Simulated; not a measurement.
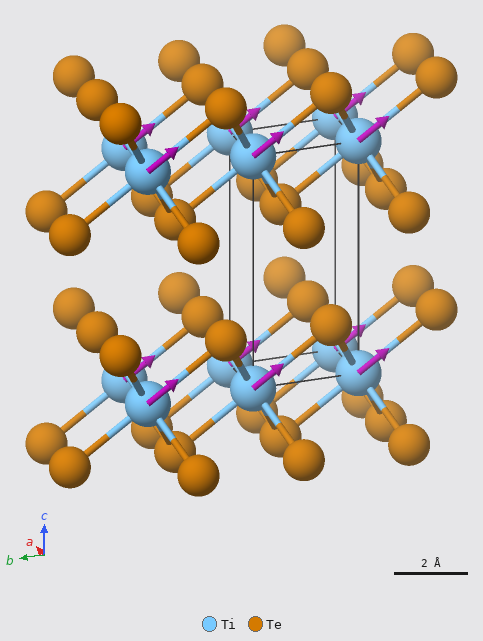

A scan of a crystal of TiTe2 (P-3m1): the whole Ti sublattice is shifted rigidly, towards the nearest copy of atom 2 (Te) at 2.770 Å, all else fixed. The picture shows the reference cell. The purple arrows give the direction of positive displacement. A ball-and-stick model of the cell of the calculation, repeated 1 × 2 × 1 with one cell outlined, seen from a free direction.

Method: DFT PBE, scalar-relativistic, plane waves, PAW. (plane-wave cutoff 420 eV; k-point mesh 12 × 12 × 8; occupations gaussian; smearing width 0.15 eV; no spin polarisation). Energies (free energies at the smearing named) are counted from the cell as listed in its source, which wasn't relaxed.

The input:
```yaml
crystal:
  lattice:
    - [3.7770008876, 0.0, 0.0]
    - [-1.8885004438, 3.2709787188, 0.0]
    - [0.0, 0.0, 6.498]
  atoms:
    - { symbol: Ti, position: [0.0, 0.0, 0.0] }
    - { symbol: Te, position: [0.6666666667, 0.3333333333, 0.2628] }
    - { symbol: Te, position: [0.3333333333, 0.6666666667, 0.7372] }
basis:
  ecutwfc: 420
kpoints:
  mp_grid: { grid: [12, 12, 8] }
hamiltonian:
  xc: pbe
scf:
  occupations: { method: gaussian, width: 0.15 }
output:
  forces: true
  stress: true
  eigenvalues: true
  write_density: true
  write_potential: true
  elf: true
  volumetric_format: npy
```

Command:
```bash
dft run input.yaml --threads 1 --pin off --max-ram 2560MiB --backend cpu --events-out ev --progress --plain --runs-dir out
```

> What energies does the calculation give (the displacement: −0.1000, −0.0750, −0.0500, −0.0250, 0.0000, 0.0125, 0.0250, 0.0375, 0.0500, 0.0625, 0.0750, 0.0875, 0.1000 Å)?

```
displacement (Å)  energy change (meV/cell)
         −0.1000                      33.4
         −0.0750                      18.6
         −0.0500                       8.2
         −0.0250                       2.0
          0.0000                       0.0
          0.0125                       0.5
          0.0250                       2.0
          0.0375                       4.6
          0.0500                       8.2
          0.0625                      12.9
          0.0750                      18.6
          0.0875                      25.4
          0.1000                      33.4
```

Points that are alike by symmetry were computed once.

The lowest computed point lies at the displacement 0.00 Å (0.0 meV/cell). At the ends of the scan the energy is 33.4 meV/cell (−0.10 Å) and 33.4 meV/cell (0.10 Å). The curvature at zero is about 6.5 eV/Å² per cell. The well is symmetric. At the highest point the shortest interatomic distance is 2.67 Å, against 2.77 Å in the reference. The distortion takes the space group from P-3m1 to Cm.

As a plot (hollow markers are points alike by symmetry):

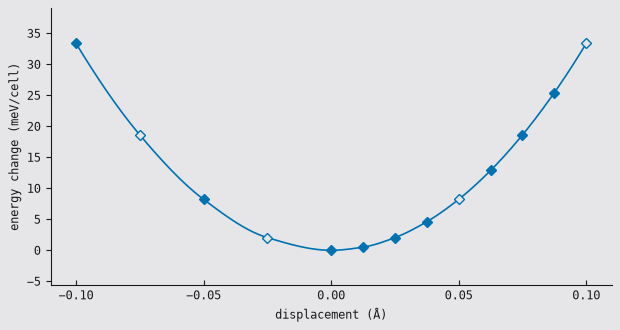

Limits of the set-up: layers or molecules are held without a dispersion correction, so any spacing between them is unreliable.

Time and hardware: 9 of the runs behind this (PBE single point; inputs of 3 atoms) took 16 to 64 s of wall time each (median 42 s), on one thread of Arm Neoverse V2 or virtual AMD Turin (Zen 5). The hosts were shared with other jobs. The program was a development build.
